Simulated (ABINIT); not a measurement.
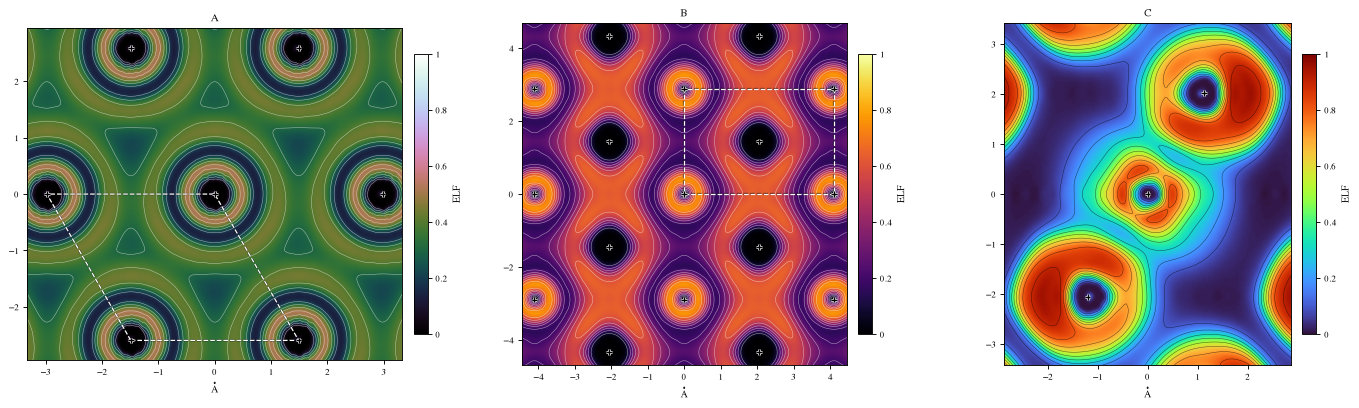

The electron localisation function of 3 systems, each on a plane through atoms (crosses mark nuclei in the plane).

These are results of Kohn-Sham DFT of a periodic cell, PBEsol, PseudoDojo NC SR PBEsol v0.4.1 standard in ABINIT 10.8.3, not measurements.

System 1: Al$_{2}$Cu, the (010) plane of the conventional cell. Space group P4/mmm; a cell that goes back to a database of computed crystals (as listed there, or changed since), not necessarily the ambient phase; computed pressure about −3 GPa in this cell.

```cif
data_structure
_symmetry_space_group_name_H-M 'P 1'
_symmetry_Int_Tables_number 1
_cell_length_a 4.1052
_cell_length_b 4.1052
_cell_length_c 2.8913
_cell_angle_alpha 90.000
_cell_angle_beta 90.000
_cell_angle_gamma 90.000
_cell_volume 48.73
loop_
_atom_site_label
_atom_site_type_symbol
_atom_site_fract_x
_atom_site_fract_y
_atom_site_fract_z
_atom_site_occupancy
Cu1 Cu 0.00000 0.00000 0.00000 1
Al1 Al 0.00000 0.50000 0.50000 1
Al2 Al 0.50000 0.00000 0.50000 1
```

System 2: Ge, the (001) plane of the conventional cell. Space group P-1; a cell that goes back to a database of computed crystals (as listed there, or changed since), not necessarily the ambient phase.

```xyz
2
Lattice="-2.9761 0.0000 0.0000 1.4881 -2.5947 0.0000 0.0000 0.0000 4.7276" Properties=species:S:1:pos:R:3 pbc="T T T"
Ge   -2.2384   -0.3951    3.5645
Ge    0.7504   -2.1996    1.1631
```

System 3: PtS$_{2}$, the (110) plane of the conventional cell. Space group P1; not relaxed (largest force 1.1 eV/Å); computed pressure about 4 GPa in this cell.

```cif
data_structure
_symmetry_space_group_name_H-M 'P 1'
_symmetry_Int_Tables_number 1
_cell_length_a 3.5432
_cell_length_b 3.5432
_cell_length_c 5.0388
_cell_angle_alpha 90.000
_cell_angle_beta 90.000
_cell_angle_gamma 120.000
_cell_volume 54.78
loop_
_atom_site_label
_atom_site_type_symbol
_atom_site_fract_x
_atom_site_fract_y
_atom_site_fract_z
_atom_site_occupancy
Pt1 Pt 0.99943 0.99349 0.01005 1
S1 S 0.66718 0.33107 0.77169 1
S2 S 0.33506 0.67148 0.23435 1
```

Which map belongs to which system?

Answer. Panel A is system 2, Ge: the plane holds Ge. Ge–Ge (2.99 Å): the ELF is about 0.35 at the midpoint. Panel B is system 1, Al$_{2}$Cu: the plane holds Cu and Al. Al–Cu (2.51 Å): the ELF peaks at about 0.65 between the atoms. Panel C is system 3, PtS$_{2}$: the plane holds Pt and S. Pt–S (2.31 Å): the ELF peaks at about 0.85 in the valence shell of S, 0.8 Å from its nucleus, and is about 0.50 at the midpoint.

Cost: 3 timed runs behind this (PBEsol single point; inputs of 2 to 3 atoms) took 3.4 to 17 min of wall time each, on one thread of Arm Neoverse V1 or Arm Neoverse V2. Launch command: `abinit run.abi > log 2>&1`. The hosts were shared with other jobs, which can slow a run.
